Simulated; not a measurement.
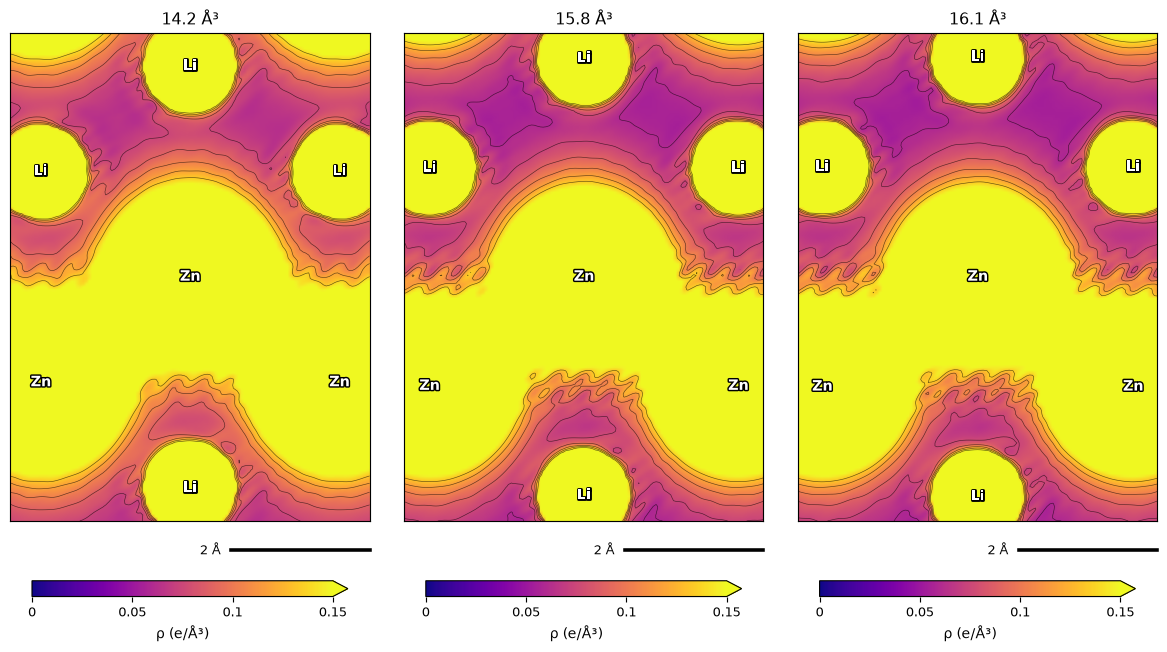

LiZn. The valence electron density of cells scaled evenly to different volumes (given per atom above each panel), on the (11̄0) plane of each (indices in the axes of the cell below), at one length scale and on one colour scale.

Method: Kohn-Sham DFT of a periodic cell, PBE, built-in PAW.

In a PAW calculation such maps are meaningful between the atoms, not at the nuclei.

The largest cell:

```
CELL_PARAMETERS angstrom
0.00000 3.17813 3.17813
3.17813 0.00000 3.17813
3.17813 3.17813 0.00000
ATOMIC_POSITIONS crystal
Zn 0.25000 0.25000 0.25000
Zn 0.00000 0.00000 0.00000
Li 0.75000 0.75000 0.75000
Li 0.50000 0.50000 0.50000
```

| volume (Å³/atom) | Li–Li contact in the plane (Å) | ρ at its midpoint (e/Å³) | pressure (GPa) | 
| --- | --- | --- | --- |
| 14.23 | 2.644 | 0.064 | 1.2 | 
| 15.14 | 2.699 | ? | ? | 
| 15.75 | 2.735 | 0.057 | −2.6 | 
| 16.05 | 2.752 | 0.055 | −3.1 | 

Estimate the missing row, and compare with the calculation.

Over the known rows ln ρ falls by 1.36 per Å of Li–Li distance (a least-squares line), which gives 0.059 e/Å³ at 2.699 Å; the calculation gives 0.059 e/Å³. For the pressure, a straight line in volume between the neighbouring rows gives −1.1 GPa; the calculation gives −1.3.

Timing: 4 timed runs behind this (PBE single point; inputs of 4 atoms) took 0.91 to 1.1 s of wall time each, on 2 threads of Arm Neoverse V2. Launch command: `dft run input.yaml --threads 2 --pin off --max-ram 5120MiB --backend cpu --events-out ev --progress --plain --runs-dir out`. The hosts were shared, and the program was a development build.
